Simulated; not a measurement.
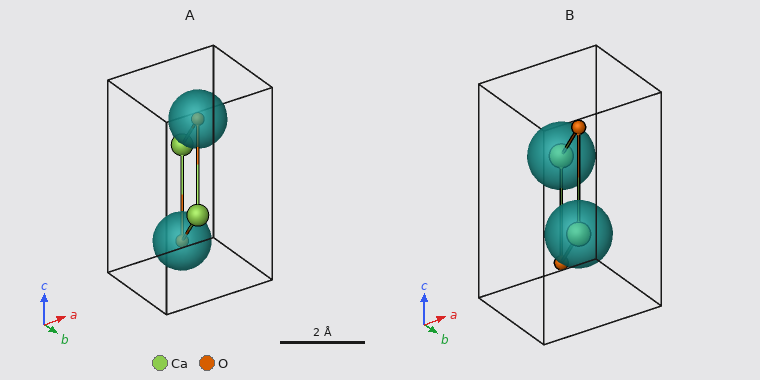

CaO: densities of the states in two energy windows, as isosurfaces (each at a level of its own) in the conventional cell.

Space group P6_3/mmc. The cell comes from a database of computed structures, not from a measurement.

Method: DFT PBE, scalar-relativistic, plane waves, PAW.

The plotted fields are those of the smooth pseudo-waves, so they aren't physical inside the PAW spheres.

**The windows, about the valence-band maximum, are −19.5 to −18.4 eV and −15.4 to −14.4 eV. Which panel shows which?**

Panel A: −15.4 to −14.4 eV, a separate group of bands (semicore or deep states), mainly O 2s (85 %) and Ca 3p (10 %).
Panel B: −19.5 to −18.4 eV, a separate group of bands (semicore or deep states), mainly Ca 3p (95 %).
The characters are Löwdin shares on a minimal set of atomic orbitals.

Run time: 6.6 s on 1 thread of Arm Neoverse N1, with other jobs on the host, peak memory 0.32 GiB.
